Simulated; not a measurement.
# Single-point calculation of YCl

System: YCl (R-3m, 4 atoms in the cell).
Method: DFT PBEsol, scalar-relativistic, plane waves, PAW, no spin polarisation.

The structure derives from an entry of the Crystallography Open Database. It belongs to a series of runs on one base structure; here: ratio of the length along z to the lengths across it x 1.2, volume and fractional coordinates fixed.

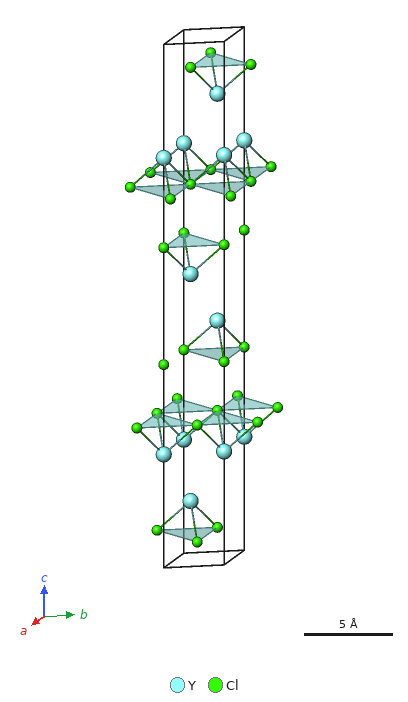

*The input geometry (polyhedral view of the cell 3 times as large as that of the calculation, set on its symmetry axes, seen slightly off an axis; polyhedra are completed across the faces of the cell). An atom can appear more than once, as a periodic image.*

## The input
```yaml
crystal:
  lattice:
    - [1.7655253318, 1.0193265256, 10.360806678]
    - [-1.7655253318, 1.0193265256, 10.360806678]
    - [0.0, -2.0386530512, 10.360806678]
  atoms:
    - { symbol: "Y", position: [0.21683, 0.21683, 0.21683] }
    - { symbol: "Y", position: [0.78317, 0.78317, 0.78317] }
    - { symbol: Cl, position: [0.3883, 0.3883, 0.3883] }
    - { symbol: Cl, position: [0.6117, 0.6117, 0.6117] }
basis:
  ecutwfc: 420
kpoints:
  mp_grid: { grid: [18, 18, 18] }
hamiltonian:
  xc: pbesol
scf:
  occupations: { method: gaussian, width: 0.15 }
output:
  forces: true
  stress: true
  eigenvalues: true
```

Hardware: 1 thread of Arm Neoverse V1, 24 GiB of memory available, shared host.

Run as:
```bash
dft run input.yaml --threads 1 --pin off --max-ram 2560MiB --backend cpu --events-out ev --progress --plain --runs-dir out
```

## What the program printed
```
basis.fft_grid_basis auto: the FFT boxes are laid along the combinations [[1, 0, -1], [0, 1, -1], [0, 0, 1]] of the cell's own vectors, 3.531, 3.531 and 10.559 Å long. The dense box has 24×24×72 points. Along the cell's own vectors, as sized, it would have 72×72×72, 9.00 times as many. Of the 12 symmetry operations that the crystal satisfies within crystal.symmetry.tolerance (time reversal apart; of a slab, those that keep its plane) the dense box along the cell's own vectors carries 12, and the one as laid loses 8 of those. basis.fft_grid_basis: typed keeps the cell's own vectors: state it where this run's energies or levels are differenced outside the engine with another run's, or held beside a run that keeps those vectors.
Engine: dft, aarch64-unknown-linux-gnu
Pseudopotentials: kind: paw
Pseudopotential: Y, paw, valence charge 11, recommended cutoff 420 eV (normal), Y.paw
Pseudopotential: Cl, paw, valence charge 7, recommended cutoff 420 eV (normal), Cl.paw
Functional definition: PBEsol
  exchange = pbesol_x
  correlation = pbesol_c
Crystal: 4 atoms, lattice volume = 111.875 Å³
Basis set: ecut = 420 eV, 2171 PW (Γ), FFT grids on a1−a3, a2−a3, a3, exchange–correlation on 48×48×144 points (8 copies of the dense FFT grid, shifted against one another)
Bands: 22, of which v1, the nominal top of the filled ones, is band 18 counted from 1 (17 counted from 0)
Symmetry: 12 space group operations
Space group: R-3m (ITA 166), of the structure as read, at distance tolerance 4.8e-5 Å
k-points: 580 of 5832
Non-local potential: Y, projectors of the file, l = 0: 3, l = 1: 2, l = 2: 2, l = 3: 1
Non-local potential: Cl, projectors of the file, l = 0: 2, l = 1: 2, l = 2: 2
PAW form: soft (Blöchl's): semilocal exchange-correlation on the pseudo side does not see the compensation charge
PAW frozen core: Y, regenerated for the run's functional, and the local potential with it (the file was generated under x = pbe(κ = 0.804, μ = 0.2195149727645171), c = pbe(β = 0.06672455060314922))
PAW frozen core: Cl, regenerated for the run's functional, and the local potential with it (the file was generated under x = pbe(κ = 0.804, μ = 0.2195149727645171), c = pbe(β = 0.06672455060314922))
PAW one-centre angular grid: Y, 590 points (default); XC on 64 Gauss nodes
PAW one-centre angular grid: Cl, 110 points (default); XC on 64 Gauss nodes
Initial density: superposition of atomic densities (neutral atoms: chi_scale 0, normalization atom), corrected by the library's trained network
Initial wavefunctions: pseudopotential atomic-orbital guess
Functional: x = pbesol(κ = 0.804, μ = 0.12345679012345678), c = pbesol(β = 0.046)
SCF iter   1: F=—  HF=-9717.486813 eV  |F-HF|=—  |Δ(HF+E_count)|=         —  Δρ=5.68e-3  dr2=8.77e-2  ethr=1.77e-3  ⟨swp⟩=5.0  Hψ=54946  notcnv=0
preconditioner: auto → LDOS  [metal: Δε(μ)=0.003 eV  Ē_g=7.467 eV  σ=0.150 eV  W_gap=0.01  n_scr=24 (ndim 8)  ℏωp=15.7 eV  f_vac=0.062  D(μ)=4.57/eV (n_scr^D=44)  β→1.0]
SCF iter   2: F=—  HF=-9717.477639 eV  |F-HF|=—  |Δ(HF+E_count)|=   9.17e-3  Δρ=3.93e-3  dr2=3.14e-2  ethr=2.44e-4  ⟨swp⟩=2.0  Hψ=22478  notcnv=0
SCF iter   3: F=—  HF=-9717.470640 eV  |F-HF|=—  |Δ(HF+E_count)|=   7.00e-3  Δρ=7.98e-4  dr2=1.58e-3  ethr=8.72e-5  ⟨swp⟩=2.0  Hψ=17072  notcnv=0
SCF iter   4: F=—  HF=-9717.470440 eV  |F-HF|=—  |Δ(HF+E_count)|=   2.00e-4  Δρ=4.32e-4  dr2=3.02e-4  ethr=4.40e-6  ⟨swp⟩=2.0  Hψ=18572  notcnv=0
SCF iter   5: F=—  HF=-9717.470355 eV  |F-HF|=—  |Δ(HF+E_count)|=   8.56e-5  Δρ=1.38e-4  dr2=1.48e-5  ethr=8.40e-7  ⟨swp⟩=2.0  Hψ=17418  notcnv=0
SCF iter   6: F=—  HF=-9717.470357 eV  |F-HF|=—  |Δ(HF+E_count)|=   1.78e-6  Δρ=3.85e-5  dr2=1.23e-6  ethr=4.11e-8  ⟨swp⟩=2.9  Hψ=20979  notcnv=0
SCF iter   7: F=—  HF=-9717.470357 eV  |F-HF|=—  |Δ(HF+E_count)|=   8.45e-8  Δρ=1.46e-5  dr2=1.87e-7  ethr=3.43e-9  ⟨swp⟩=2.0  Hψ=22165  notcnv=0
SCF iter   8: F=-9717.470357 eV  HF=-9717.470357 eV  |F-HF|=1.18e-9  |Δ(HF+E_count)|=   7.29e-9  Δρ=5.32e-6  dr2=1.92e-8  ethr=2.78e-10  ⟨swp⟩=4.5  Hψ=45360  notcnv=0
SCF 1 converged in 8 iterations: F = -9717.470357 eV  dr2 = 1.92e-8
  greatest PAW one-centre occupation: 0.993 electrons in one spin orbital (limit 2), on the Y atom at site 1 (counted from 0), in its partial waves of l = 0
```

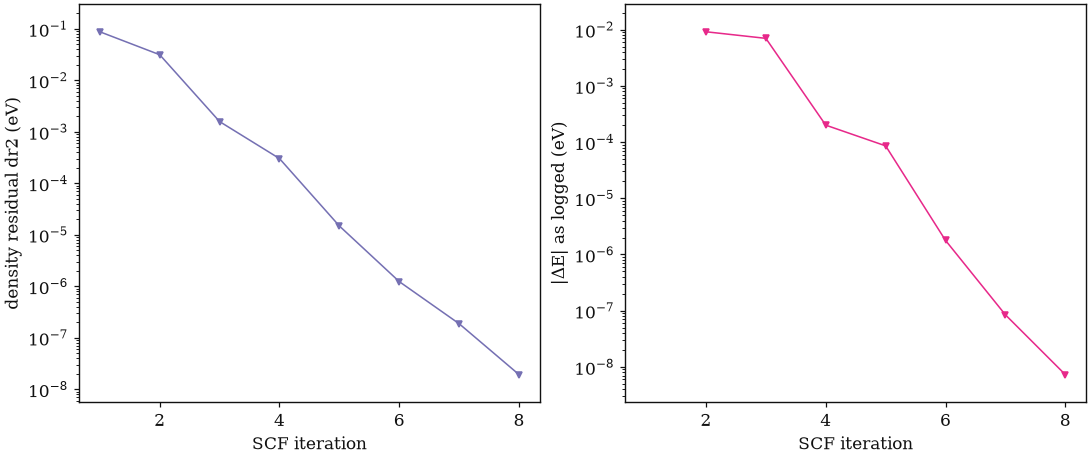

*Convergence of the self-consistent field: density residual dr2 and size of the energy change against the SCF iteration.*

The residual falls at every step.

```
SCF converged after 8 iterations
Free energy (F): -9717.470357 eV
Harris-Foulkes:  -9717.470357 eV  (|F-HF|=1.18e-9)
Internal energy: -9717.419958 eV  (E = F + TS)
E sigma→0 (E₀):  -9717.445157 eV
Entropy (-TS):   -0.050399 eV (-12.600 meV/atom)
Fermi energy:    7.182168 eV
--- Per-component energies (eV) ---
  E_band       = -304.945138
  E_kinetic    = 930.774362
  E_local      = -2023.064725  (includes V_loc(G=0)·N_el)
  E_nonlocal   = 160.692732
  E_hartree    = 684.521108
  E_xc         = -555.178399
  E_vxc        = -638.816865  (∫ρ·V_xc dr)
  E_paw        = -6830.242862  (= ΣΔE_a)
  E_vpaw       = -103.572902  (= ΣTr[D̂ρ^β])
  E_aug_tail   = 0.000194  (compensation charges beyond the density's cutoff)
  E_ewald      = -2085.376777
  E_core_change = 0.454410  (= ΣΔE_core)
  E_smearing   = -0.050399  (= −TS)
  E_closure    = -0.000000  (closes the sum)
  Σ components = -9717.470357   (vs F -9717.470357, Δ=0.00e0)
--- Forces (eV/Å), atoms counted from 1 ---
  atom   1  Y      0.00000000    -0.00000000     0.18982617
  atom   2  Y      0.00000000     0.00000000    -0.18982617
  atom   3  Cl     0.00000000    -0.00000000     0.76475523
  atom   4  Cl    -0.00000000     0.00000000    -0.76475523
  max |Σ_I F_I| component: 1.11e-16 eV/Å
--- Stress (GPa, compression-positive) ---
        1.626259       0.000000       0.000000
        0.000000       1.626259       0.000000
        0.000000       0.000000      -6.728295
  P = ⅓ Tr σ = -1.1586 GPa (-11.586 kbar)
--- Band table (eV; the first three rows and the last of 580) ---
  k-point 0: bands = ["-35.5712", "-35.5519", "-15.7528", "-15.5548", "-15.3465", "-15.3465", "-15.3258", "-15.3258", "-8.9877", "-8.8817", "1.5586", "2.3007", "3.9694", "3.9694", "4.0157", "4.0157", "4.7507", "6.5257", "8.0389", "9.1097", "9.1097", "9.3884"]
  k-point 1: bands = ["-35.5695", "-35.5504", "-15.7476", "-15.5541", "-15.3617", "-15.3505", "-15.3433", "-15.3291", "-8.9748", "-8.8709", "1.5972", "2.3264", "3.8699", "3.8820", "3.9528", "4.0017", "4.8283", "6.5506", "8.0733", "9.0001", "9.1578", "9.3337"]
  k-point 2: bands = ["-35.5644", "-35.5460", "-15.7326", "-15.5544", "-15.4043", "-15.3920", "-15.3621", "-15.3388", "-8.9377", "-8.8399", "1.7065", "2.3962", "3.5558", "3.6256", "3.9060", "3.9604", "4.9783", "6.6203", "8.1586", "8.7269", "9.1984", "9.3002"]
  k-point 579: bands = ["-35.5712", "-35.5519", "-15.7525", "-15.5551", "-15.3465", "-15.3465", "-15.3258", "-15.3258", "-8.9736", "-8.8961", "1.7664", "2.0016", "3.9815", "3.9815", "4.0033", "4.0033", "5.0458", "6.2376", "8.1150", "9.0984", "9.0984", "9.4039"]
```

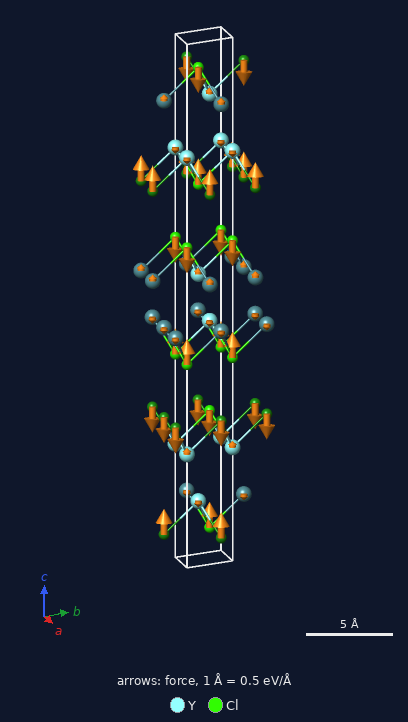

*Forces on the atoms as orange arrows (ball-and-stick view of the cell 3 times as large as that of the calculation, set on its symmetry axes, seen slightly off an axis; neighbours outside the cell are drawn fainter).*

The largest act on Cl3, Cl4 (0.76 eV/Å). Atoms are counted from 1 in the order of the input and aren't labelled in the picture. The geometry is not a stationary point of this energy.

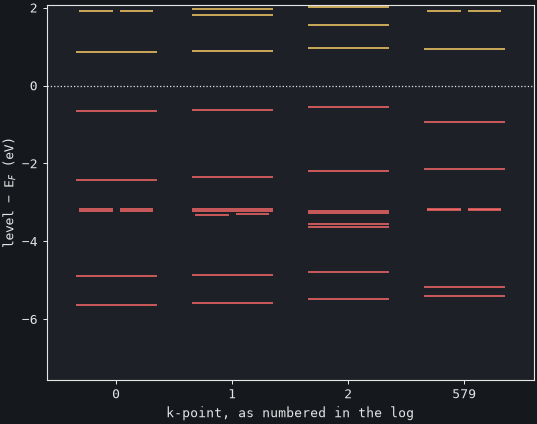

*Kohn–Sham levels near the Fermi level (dotted) at the few k-points that the log prints; levels within 0.02 eV of each other stand side by side.*

The system is metallic on the full mesh.

## Key numbers

```tsv
quantity	value
outcome	converged
space group (tolerance 0.01 Å)	R-3m (166)
electrons treated	36
free energy	−9717.4704 eV
Fermi energy	7.182 eV
gap on the k-point mesh	none (metallic)
pressure	−1.16 GPa
largest force (length of the vector)	0.765 eV/Å
wall time	76 s
peak memory	1.1 GiB
```
